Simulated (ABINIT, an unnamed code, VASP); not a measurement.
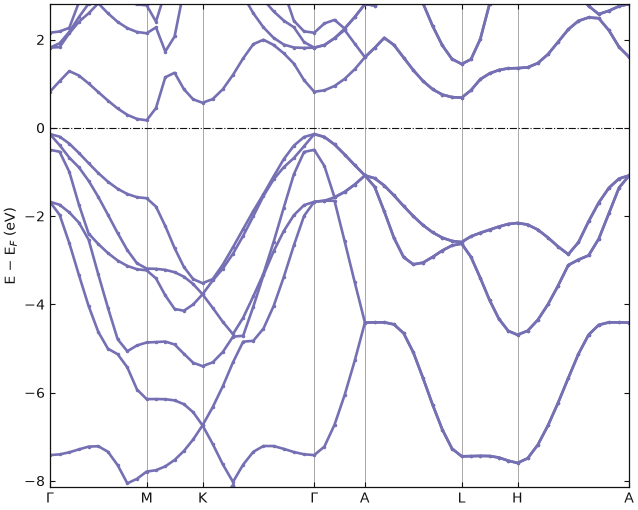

Band structure. Energies are counted from the Fermi level. The path runs straight from each named point to the next.

Which system does the plot belong to?
A. Al3GaO6, space group R3, 10 atoms in the primitive cell (a = 4.847 Å, c = 13.232 Å (hexagonal axes)); PBEsol
B. hexagonal-diamond (lonsdaleite-type) Si, space group P6_3/mmc, 4 atoms in the cell (a = 3.831 Å, c = 6.333 Å (hexagonal axes)); PBEsol
C. CuO, space group C2/c (No. 15), 4 atoms in the primitive cell (a = 2.90 Å, b = 2.90 Å, c = 5.13 Å, α = 97.69°, β = 97.69°, γ = 72.31°); LDA

Answer. B. A semiconductor. The gap along this path is 0.31 eV and indirect, from the valence-band top at Γ to the conduction-band bottom at M; the smallest direct gap is 0.96 eV, at Γ. Two bands meet at the valence-band top at Γ: it is doubly degenerate (spin aside). The top valence band spans 3.4 eV and the lowest conduction band 2.3 eV. A hexagonal (primitive) lattice: the path Γ–M–K–Γ–A–L–H–A runs through the special points of its Brillouin zone.

Level of theory: PBEsol, JTH PAW PBE v2.0, no spin polarisation, no spin-orbit coupling, 8×8×4 k mesh, 408 eV cutoff; code ABINIT 10.8.3 (patched build).

The PAW data sets were made with another functional. LDA, GGA and most meta-GGA functionals understate gaps. This isn't the form of Si at room conditions, which is diamond.

Wall-clock times: LDA band structure in the unnamed code (4 atoms), 39 s on 2 threads of AMD EPYC 7R13 (Zen 3). Each time covers all that its run computed. The hosts were shared with other jobs. One program was a development build of the unnamed code.
